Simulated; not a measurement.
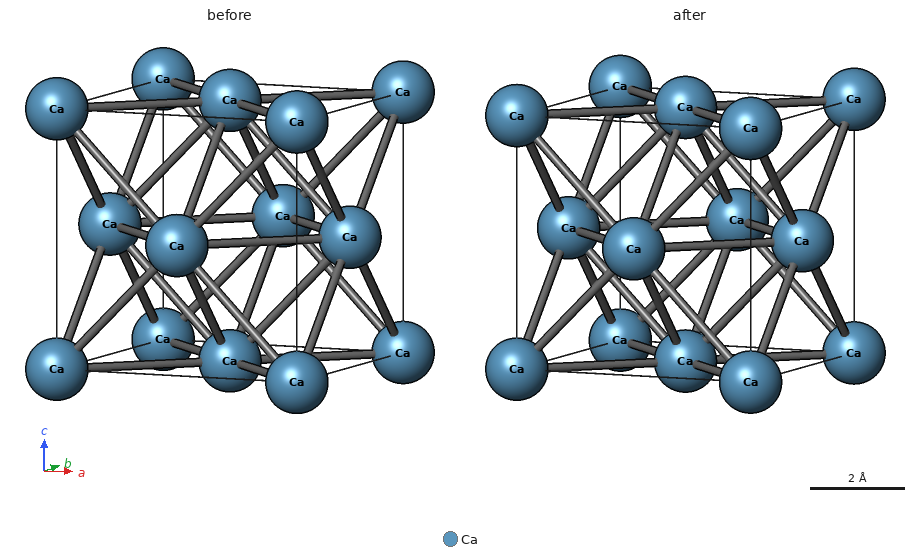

Left: a symmetric starting cell of Ca. Right: the same structure after one change, at the same scale. The picture is a ball-and-stick view of the conventional cell (4 times the calculation's cell), seen slightly off an axis. Lengths and directions refer to the drawn axes.

All numbers below come from DFT PBE, scalar-relativistic, plane waves, PAW. (plane-wave cutoff 420 eV; k-point mesh 14 × 14 × 14; occupations gaussian; smearing width 0.1 eV; no spin polarisation)

What distinguishes the right structure from the left one?

All lengths are scaled by −2.6 % (volume −7.7 %), the atoms keeping their fractional coordinates. No relaxation follows. The starting cell wasn't computed here and needn't be at equilibrium, so the pressure needn't be due to the change alone.

And its effect?

The pressure is 0.9 GPa (not all of it need come from the change, since the unchanged cell can be under pressure at this level too). All forces vanish by symmetry. Some distances before and after: Ca–Ca 3.952 → 3.848 Å. The space group stays Fm-3m (No. 225).

The PBE single point behind this took 13 s of wall time on one thread (processor not recorded). The command was `dft run input.yaml --threads 1 --pin off --max-ram 1331MiB --backend cpu --events-out ev --progress --plain --runs-dir out`. The program was a development build.
